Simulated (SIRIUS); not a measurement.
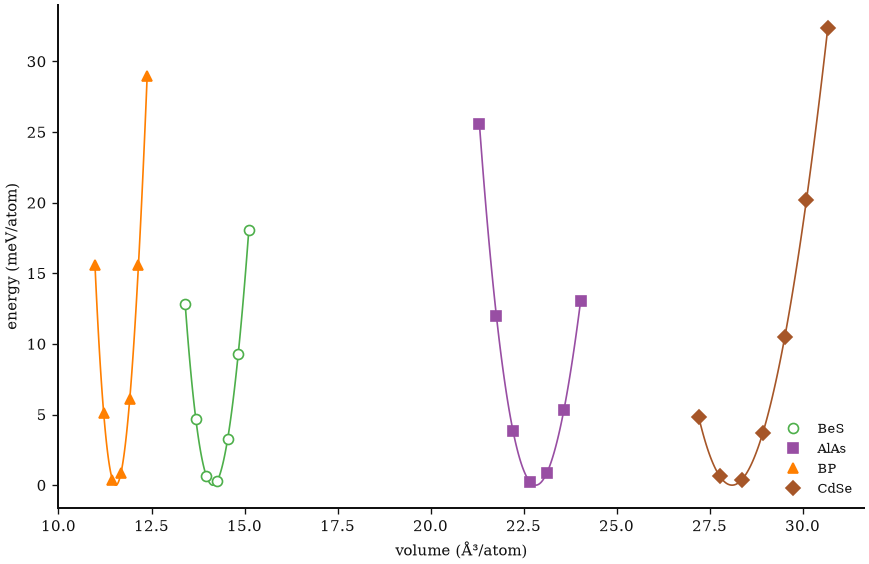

**Figure.** Energy against volume, with one curve for each compound, for AlAs, BP, BeS and CdSe (all in space group F-43m (No. 216)).

Settings that differ: BeS: k mesh 9×9×9; AlAs: k mesh 8×8×8; BP: k mesh 10×10×10; CdSe: k mesh 8×8×8.

The fitted equilibrium volumes, smallest first, are BP 11.541, BeS 14.147, AlAs 22.826, CdSe 28.104 Å³/atom. The fitted bulk moduli, smallest first, are CdSe 51.2, AlAs 72.0, BeS 97.1, BP 169.4 GPa.

Computed with SIRIUS 7.12.0: all-electron LAPW DFT, no spin polarisation; energies at scaled volumes of the given cell, shape and fractions fixed, counted from the fit's minimum, third-order Birch-Murnaghan fit. Level: PBEsol.

```tsv
setting	value
occupations	Fermi–Dirac
smearing width	0.05 eV
potentials	all electron FP LAPW
```

Run times: 4 timed runs behind this (PBEsol equation of state; inputs of 2 atoms) needed 1.9 to 9 min of wall time each, on one thread of various Arm Neoverse and Intel Xeon processors. The hosts were shared with other jobs, which can slow a run.
